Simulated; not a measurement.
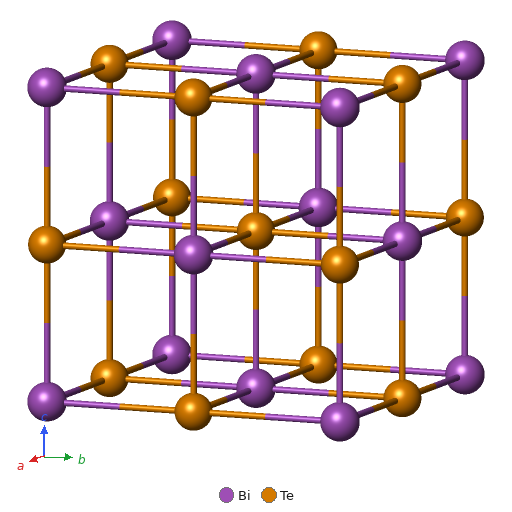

System: BiTe, space group Fm-3m (No. 225). The picture shows the conventional cell.

Structure:
```yaml
crystal:
  lattice:
    - [0.00000, 3.19715, 3.19715]
    - [3.19715, 0.00000, 3.19715]
    - [3.19715, 3.19715, 0.00000]
  atoms:
    - { symbol: Bi, position: [0.00000, 0.00000, 0.00000] }
    - { symbol: Te, position: [0.50000, 0.50000, 0.50000] }
```

Calculation: third-order Birch-Murnaghan fit to density functional energies at scaled volumes of the given relaxed cell, shape and atoms relaxed at each volume (as far as symmetry leaves them free); energies count from the fitted minimum; plane waves with PAW datasets, Γ-centred k mesh. Level: PBEsol, no spin polarisation.

```csv
setting,value
wave cutoff,420 eV
k mesh,12×12×12
occupations,Gaussian
smearing width,0.1 eV
```

Predict the energy above the minimum and pressure against volume. The volume takes the values 28.759, 29.739, 30.720, 31.700, 32.681, 33.661, 34.641, 35.949 Å³/atom.

A third-order Birch–Murnaghan fit gives V0 = 32.67 Å³/atom, B0 = 54.3 GPa and B′ = 4.7. The energy above the minimum is 101.2 meV/atom at volume 28.759 Å³/atom and 46.4 meV/atom at 35.949 Å³/atom; the lowest computed point is at volume 32.681 Å³/atom (0.0 meV/atom), and no other minimum shows. The pressure falls from 9.33 GPa at volume 28.759 Å³/atom to −4.12 GPa at 35.949 Å³/atom, and changes sign near 32.7 Å³/atom. The solid is metallic at every point.

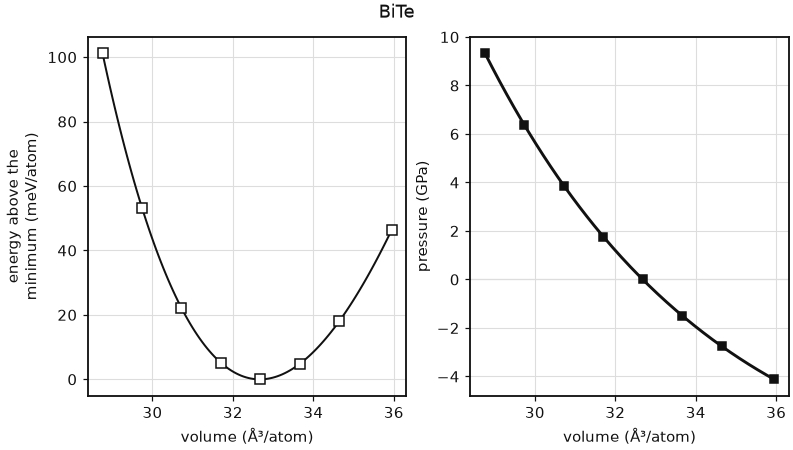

Wall-clock times with 2 atoms in the input, where recorded: PBEsol single point (7 runs), 2.1 to 3.3 s each on one thread of Intel Xeon 6975P-C (Granite Rapids); PBEsol cell relaxation, 17 s on 2 threads of Arm Neoverse V1. Launch command of the longest: `dft run input.yaml --threads 2 --pin off --max-ram 5120MiB --backend cpu --events-out ev --progress --plain --runs-dir out`. This isn't a like-for-like benchmark. The hosts were shared with other jobs. The program was a development build.
